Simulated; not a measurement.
**Geometry relaxation, with input and output: ScAg (part 1 of 2)**

- system: ScAg (Pm-3m, 2 atoms in the cell)
- method: DFT PBEsol, scalar-relativistic, plane waves, PAW, no spin polarisation

The structure was made by swapping elements on the sites of another compound; it need not be a known phase. It belongs to a series of runs on one base structure; here: Cu -> Ag on all its sites, cell and atoms relaxed. Figures and captions count atoms from 1; the log counts them from 0 in places.

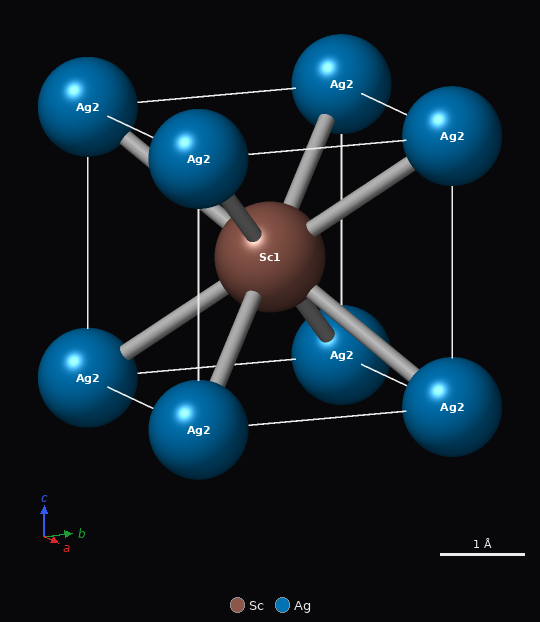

Figure 1. The starting structure (ball-and-stick view of the cell of the calculation, seen slightly off an axis; atoms are numbered from 1 in the order of the input). An atom can appear more than once, as a periodic image.

### Input file
```yaml
crystal:
  lattice:
    - [3.3038645576, 0.0, 0.0]
    - [0.0, 3.3038645576, 0.0]
    - [0.0, 0.0, 3.3038645576]
  atoms:
    - { symbol: Sc, position: [0.5, 0.5, 0.5] }
    - { symbol: Ag, position: [0.0, 0.0, 0.0] }
basis:
  ecutwfc: 420
kpoints:
  mp_grid: { grid: [12, 12, 12] }
hamiltonian:
  xc: pbesol
scf:
  occupations: { method: gaussian, width: 0.1 }
output:
  forces: true
  stress: true
  eigenvalues: true
  write_density: true
  write_potential: true
  elf: true
  volumetric_format: npy
relax:
  adjacent_minimum: "off"
  f_tol: 0.01
  max_steps: 60
  cell: { stress_tol: 0.1 }
```

Launch command:
```bash
dft run input.yaml --threads 1 --pin off --max-ram 2560MiB --backend cpu --events-out ev --progress --plain --runs-dir out
```

### The program's output
```
Engine: dft, aarch64-unknown-linux-gnu
Pseudopotentials: kind: paw
Pseudopotential: Sc, paw, valence charge 11, recommended cutoff 420 eV (normal), Sc.paw
Pseudopotential: Ag, paw, valence charge 19, recommended cutoff 420 eV (normal), Ag.paw
Functional definition: PBEsol
  exchange = pbesol_x
  correlation = pbesol_c
Crystal: 2 atoms, lattice volume = 36.063 Å³
Basis set: ecut = 420 eV, 739 PW (Γ), exchange–correlation on 48×48×48 points (8 copies of the dense FFT grid, shifted against one another)
Bands: 19, of which v1, the nominal top of the filled ones, is band 15 counted from 1 (14 counted from 0)
Symmetry: 48 space group operations
Space group: Pm-3m (ITA 221), of the structure as read, at distance tolerance 3.3e-5 Å
k-points: 84 of 1728
Non-local potential: Sc, projectors of the file, l = 0: 3, l = 1: 2, l = 2: 3, l = 3: 1
Non-local potential: Ag, projectors of the file, l = 0: 3, l = 1: 2, l = 2: 2, l = 3: 1
PAW form: soft (Blöchl's): semilocal exchange-correlation on the pseudo side does not see the compensation charge
PAW frozen core: Sc, regenerated for the run's functional, and the local potential with it (the file was generated under x = pbe(κ = 0.804, μ = 0.2195149727645171), c = pbe(β = 0.06672455060314922))
PAW frozen core: Ag, regenerated for the run's functional, and the local potential with it (the file was generated under x = pbe(κ = 0.804, μ = 0.2195149727645171), c = pbe(β = 0.06672455060314922))
PAW one-centre angular grid: Sc, 590 points (default); XC on 64 Gauss nodes
PAW one-centre angular grid: Ag, 590 points (default); XC on 64 Gauss nodes
Initial density: superposition of atomic densities (neutral atoms: chi_scale 0, normalization atom), corrected by the library's trained network
Initial wavefunctions: pseudopotential atomic-orbital guess
Functional: x = pbesol(κ = 0.804, μ = 0.12345679012345678), c = pbesol(β = 0.046)
SCF iter   1: F=—  HF=-9634.186356 eV  |F-HF|=—  |Δ(HF+E_count)|=         —  Δρ=9.16e-3  dr2=3.02e-2  ethr=1.77e-3  ⟨swp⟩=4.4  Hψ=6011  notcnv=0
preconditioner: auto → none  [metal: Δε(μ)=0.038 eV  Ē_g=6.269 eV  σ=0.100 eV  W_gap=0.21  n_scr=6 (ndim 8)  ℏωp=23.1 eV  f_vac=0.000  D(μ)=1.07/eV (n_scr^D=6)  sad-step TF]
SCF iter   2: F=—  HF=-9634.178887 eV  |F-HF|=—  |Δ(HF+E_count)|=   7.47e-3  Δρ=4.06e-3  dr2=7.11e-3  ethr=1.01e-4  ⟨swp⟩=2.8  Hψ=2995  notcnv=0  defer=8
SCF iter   3: F=—  HF=-9634.176454 eV  |F-HF|=—  |Δ(HF+E_count)|=   2.43e-3  Δρ=5.86e-4  dr2=9.94e-5  ethr=2.37e-5  ⟨swp⟩=2.0  Hψ=2712  notcnv=0  defer=8
SCF iter   4: F=—  HF=-9634.176425 eV  |F-HF|=—  |Δ(HF+E_count)|=   2.84e-5  Δρ=1.60e-4  dr2=5.35e-6  ethr=3.31e-7  ⟨swp⟩=2.1  Hψ=2254  notcnv=0  defer=8
SCF iter   5: F=—  HF=-9634.176426 eV  |F-HF|=—  |Δ(HF+E_count)|=   9.84e-7  Δρ=4.84e-5  dr2=5.02e-7  ethr=1.78e-8  ⟨swp⟩=2.7  Hψ=2685  notcnv=0  defer=8
SCF iter   6: F=-9634.176426 eV  HF=-9634.176426 eV  |F-HF|=4.48e-9  |Δ(HF+E_count)|=   5.45e-9  Δρ=5.63e-6  dr2=7.12e-9  ethr=3.33e-10  ⟨swp⟩=8.1  Hψ=9692  notcnv=0
SCF 1 converged in 6 iterations: F = -9634.176426 eV  dr2 = 7.12e-9
  greatest PAW one-centre occupation: 1.001 electrons in one spin orbital (limit 2), on the Ag atom at site 1 (counted from 0), in its partial waves of l = 0
relax step   1: F+E_penalty+E_count = -9634.17642634 eV  Δ(F+E_penalty+E_count) = +0.000e0 eV  max|allowed force component| = 1.308e-29 eV/Å  Δτ_max = 0.0000 Å  P = +7.604 GPa  Ω = 36.063 Å³  (6 SCF iters, dr2 threshold 1.00e-7 eV, accepted)
Crystal: 2 atoms, lattice volume = 41.599 Å³
Basis set: ecut = 420 eV, 799 PW (Γ), exchange–correlation on 48×48×48 points (8 copies of the dense FFT grid, shifted against one another)
Initial density: handed on by an earlier stage of this run
Initial wavefunctions: those handed on with the density
iter 1 solved again at ethr=1.63e-3 eV; its pass at ethr=3.10e-3 eV (dr2=4.90e-1 eV) is discarded
SCF iter   1: F=—  HF=-9634.299530 eV  |F-HF|=—  |Δ(HF+E_count)|=         —  Δρ=2.63e-2  dr2=4.96e-1  ethr=1.63e-3  ⟨swp⟩=1.0  Hψ=8389  notcnv=0
preconditioner: auto → Kerker (q_TF=auto, 2.584 Å⁻¹)  [metal: Δε(μ)=0.055 eV  Ē_g=6.178 eV  σ=0.100 eV  W_gap=0.30  n_scr=18 (ndim 8)  ℏωp=21.5 eV  f_vac=0.000  D(μ)=1.28/eV (n_scr^D=6)]
SCF iter   2: F=—  HF=-9634.190882 eV  |F-HF|=—  |Δ(HF+E_count)|=   1.09e-1  Δρ=8.59e-3  dr2=3.92e-2  ethr=1.63e-3  ⟨swp⟩=2.0  Hψ=2508  notcnv=0
SCF iter   3: F=—  HF=-9634.181185 eV  |F-HF|=—  |Δ(HF+E_count)|=   9.70e-3  Δρ=4.60e-3  dr2=8.73e-3  ethr=1.31e-4  ⟨swp⟩=1.0  Hψ=2268  notcnv=0
SCF iter   4: F=—  HF=-9634.178824 eV  |F-HF|=—  |Δ(HF+E_count)|=   2.36e-3  Δρ=8.18e-4  dr2=1.72e-4  ethr=2.91e-5  ⟨swp⟩=2.2  Hψ=2369  notcnv=0
SCF iter   5: F=—  HF=-9634.178756 eV  |F-HF|=—  |Δ(HF+E_count)|=   6.73e-5  Δρ=2.07e-4  dr2=1.83e-5  ethr=5.73e-7  ⟨swp⟩=2.0  Hψ=2546  notcnv=0
SCF iter   6: F=—  HF=-9634.178756 eV  |F-HF|=—  |Δ(HF+E_count)|=   6.23e-7  Δρ=6.02e-5  dr2=1.84e-6  ethr=6.11e-8  ⟨swp⟩=2.0  Hψ=2495  notcnv=0
SCF iter   7: F=-9634.178755 eV  HF=-9634.178756 eV  |F-HF|=7.63e-8  |Δ(HF+E_count)|=   7.64e-8  Δρ=1.67e-5  dr2=1.29e-7  ethr=6.67e-10  ⟨swp⟩=8.1  Hψ=9897  notcnv=0
SCF 2 converged in 7 iterations: F = -9634.178755 eV  dr2 = 1.29e-7
relax step   2: F+E_penalty+E_count = -9634.17875545 eV  Δ(F+E_penalty+E_count) = -2.329e-3 eV  max|allowed force component| = 1.578e-29 eV/Å  Δτ_max = 0.0000 Å  P = -5.693 GPa  Ω = 41.599 Å³  energy of the carried Pulay correction = -9.196e-4 eV  (7 SCF iters, dr2 threshold 2.00e-7 eV, accepted)
Crystal: 2 atoms, lattice volume = 39.034 Å³
Basis set: ecut = 420 eV, 751 PW (Γ), exchange–correlation on 48×48×48 points (8 copies of the dense FFT grid, shifted against one another)
iter 1 solved again at ethr=3.17e-4 eV; its pass at ethr=3.10e-3 eV (dr2=9.51e-2 eV) is discarded
SCF iter   1: F=—  HF=-9634.254384 eV  |F-HF|=—  |Δ(HF+E_count)|=         —  Δρ=1.22e-2  dr2=9.59e-2  ethr=3.17e-4  ⟨swp⟩=1.0  Hψ=8140  notcnv=0
preconditioner: auto → none  [metal: Δε(μ)=0.020 eV  Ē_g=5.619 eV  σ=0.100 eV  W_gap=0.11  n_scr=6 (ndim 8)  ℏωp=22.2 eV  f_vac=0.000  D(μ)=1.20/eV (n_scr^D=6)]
SCF iter   2: F=—  HF=-9634.234731 eV  |F-HF|=—  |Δ(HF+E_count)|=   1.97e-2  Δρ=2.97e-3  dr2=3.21e-3  ethr=3.17e-4  ⟨swp⟩=2.0  Hψ=2383  notcnv=0
SCF iter   3: F=—  HF=-9634.233653 eV  |F-HF|=—  |Δ(HF+E_count)|=   1.08e-3  Δρ=8.89e-4  dr2=3.71e-4  ethr=1.07e-5  ⟨swp⟩=2.1  Hψ=3434  notcnv=0
SCF iter   4: F=—  HF=-9634.233556 eV  |F-HF|=—  |Δ(HF+E_count)|=   9.63e-5  Δρ=1.69e-4  dr2=5.81e-6  ethr=1.24e-6  ⟨swp⟩=2.0  Hψ=2141  notcnv=0
SCF iter   5: F=—  HF=-9634.233520 eV  |F-HF|=—  |Δ(HF+E_count)|=   3.67e-5  Δρ=2.50e-5  dr2=2.30e-7  ethr=1.94e-8  ⟨swp⟩=2.3  Hψ=2739  notcnv=0
SCF iter   6: F=-9634.233520 eV  HF=-9634.233520 eV  |F-HF|=3.27e-10  |Δ(HF+E_count)|=   3.66e-8  Δρ=1.18e-6  dr2=6.68e-10  ethr=6.67e-10  ⟨swp⟩=6.4  Hψ=7698  notcnv=0
SCF 3 converged in 6 iterations: F = -9634.233520 eV  dr2 = 6.68e-10
relax step   3: F+E_penalty+E_count = -9634.23351972 eV  Δ(F+E_penalty+E_count) = -5.476e-2 eV  max|allowed force component| = 3.024e-29 eV/Å  Δτ_max = 0.0000 Å  P = -0.801 GPa  Ω = 39.034 Å³  energy of the carried Pulay correction = -5.102e-4 eV  (6 SCF iters, dr2 threshold 2.00e-7 eV, accepted)
Crystal: 2 atoms, lattice volume = 38.702 Å³
iter 1 solved again at ethr=5.12e-6 eV; its pass at ethr=3.10e-3 eV (dr2=1.54e-3 eV) is discarded
SCF iter   1: F=—  HF=-9634.234864 eV  |F-HF|=—  |Δ(HF+E_count)|=         —  Δρ=1.64e-3  dr2=1.75e-3  ethr=5.12e-6  ⟨swp⟩=1.4  Hψ=6861  notcnv=0
preconditioner: auto → none  [metal: Δε(μ)=0.035 eV  Ē_g=5.860 eV  σ=0.100 eV  W_gap=0.19  n_scr=6 (ndim 8)  ℏωp=22.3 eV  f_vac=0.000  D(μ)=1.06/eV (n_scr^D=6)]
SCF iter   2: F=—  HF=-9634.234495 eV  |F-HF|=—  |Δ(HF+E_count)|=   3.69e-4  Δρ=4.06e-4  dr2=4.89e-5  ethr=5.12e-6  ⟨swp⟩=2.0  Hψ=2170  notcnv=0
SCF iter   3: F=—  HF=-9634.234442 eV  |F-HF|=—  |Δ(HF+E_count)|=   5.25e-5  Δρ=1.22e-4  dr2=6.37e-6  ethr=1.63e-7  ⟨swp⟩=2.6  Hψ=2606  notcnv=0
iter 4 did not close the SCF: its close was put off for the readings that it lacked (scf_convergence_deferred on its scf_iter line)
SCF iter   4: F=-9634.234440 eV  HF=-9634.234440 eV  |F-HF|=1.63e-9  |Δ(HF+E_count)|=   1.74e-6  Δρ=2.34e-5  dr2=9.66e-8  ethr=2.12e-8  ⟨swp⟩=2.1  Hψ=2162  notcnv=0
iter 5 did not close the SCF: its close was put off for the readings that it lacked (scf_convergence_deferred on its scf_iter line)
SCF iter   5: F=-9634.234440 eV  HF=-9634.234440 eV  |F-HF|=7.39e-10  |Δ(HF+E_count)|=   9.34e-9  Δρ=3.50e-6  dr2=3.54e-9  ethr=3.22e-10  ⟨swp⟩=2.9  Hψ=2842  notcnv=0
SCF iter   6: F=-9634.234440 eV  HF=-9634.234440 eV  |F-HF|=0.00e0  |Δ(HF+E_count)|=   1.18e-9  Δρ=1.89e-7  dr2=9.15e-12  ethr=1.18e-11  ⟨swp⟩=4.1  Hψ=7225  notcnv=0
SCF 4 converged in 6 iterations: F = -9634.234440 eV  dr2 = 9.15e-12
relax step   4: F+E_penalty+E_count = -9634.23444029 eV  Δ(F+E_penalty+E_count) = -9.206e-4 eV  max|allowed force component| = 2.202e-30 eV/Å  Δτ_max = 0.0000 Å  P = -0.028 GPa  Ω = 38.702 Å³  energy of the carried Pulay correction = -4.552e-4 eV  (6 SCF iters, dr2 threshold 2.00e-7 eV, accepted)
Initial wavefunctions: pseudopotential atomic-orbital guess (no wavefunctions were taken with the density)
iter 1 solved again at ethr=5.10e-9 eV; its pass at ethr=3.10e-3 eV (dr2=1.53e-6 eV) is discarded
SCF iter   1: F=—  HF=-9634.234828 eV  |F-HF|=—  |Δ(HF+E_count)|=         —  Δρ=1.57e-4  dr2=8.91e-7  ethr=5.10e-9  ⟨swp⟩=3.0  Hψ=10500  notcnv=0
preconditioner: auto → none  [metal: Δε(μ)=0.049 eV  Ē_g=5.893 eV  σ=0.100 eV  W_gap=0.26  n_scr=6 (ndim 8)  ℏωp=22.3 eV  f_vac=0.000  D(μ)=1.04/eV (n_scr^D=6)]
SCF iter   2: F=—  HF=-9634.234801 eV  |F-HF|=—  |Δ(HF+E_count)|=   2.66e-5  Δρ=7.46e-5  dr2=1.82e-7  ethr=2.97e-9  ⟨swp⟩=2.6  Hψ=2819  notcnv=0
SCF iter   3: F=—  HF=-9634.234802 eV  |F-HF|=—  |Δ(HF+E_count)|=   9.64e-7  Δρ=1.65e-5  dr2=2.51e-8  ethr=6.08e-10  ⟨swp⟩=2.1  Hψ=2120  notcnv=0
SCF iter   4: F=—  HF=-9634.234802 eV  |F-HF|=—  |Δ(HF+E_count)|=   3.57e-8  Δρ=2.32e-6  dr2=3.39e-10  ethr=8.37e-11  ⟨swp⟩=2.2  Hψ=2825  notcnv=0
iter 5 did not close the SCF: its close was put off for the readings that it lacked (scf_convergence_deferred on its scf_iter line)
SCF iter   5: F=-9634.234802 eV  HF=-9634.234802 eV  |F-HF|=3.64e-12  |Δ(HF+E_count)|=   1.09e-9  Δρ=7.52e-8  dr2=1.17e-12  ethr=1.13e-12  ⟨swp⟩=2.3  Hψ=2102  notcnv=0
SCF iter   6: F=-9634.234802 eV  HF=-9634.234802 eV  |F-HF|=0.00e0  |Δ(HF+E_count)|=  3.64e-12  Δρ=1.62e-8  dr2=4.71e-14  ethr=1.00e-12  ⟨swp⟩=3.0  Hψ=5983  notcnv=0
SCF 5 converged in 6 iterations: F = -9634.234802 eV  dr2 = 4.71e-14
relax step   5: F+E_penalty+E_count = -9634.23480198 eV  Δ(F+E_penalty+E_count) = -3.617e-4 eV  max|allowed force component| = 1.545e-30 eV/Å  Δτ_max = 0.0000 Å  P = -0.039 GPa  Ω = 38.702 Å³  stress off target by 3.88e-2 GPa  SCF on the basis re-selected at this cell (its energy is not comparable with the rows above)  (6 SCF iters)
```

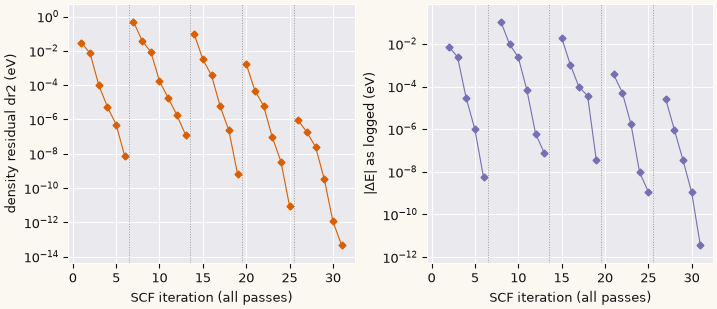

Figure 2. Convergence of the self-consistent field: density residual dr2 and size of the energy change against the SCF iteration. The dotted lines part the SCF passes of the relaxation: geometry steps, rejected trials and re-solves on a re-selected basis. The 5 passes take 6 to 7 iterations each, 31 in all.

Time and hardware: the PBEsol cell relaxation behind this (2 atoms in its input) took 15 s of wall time on one thread of Arm Neoverse V2, with a peak memory of 0.36 GiB. The host was shared, and the program was a development build.
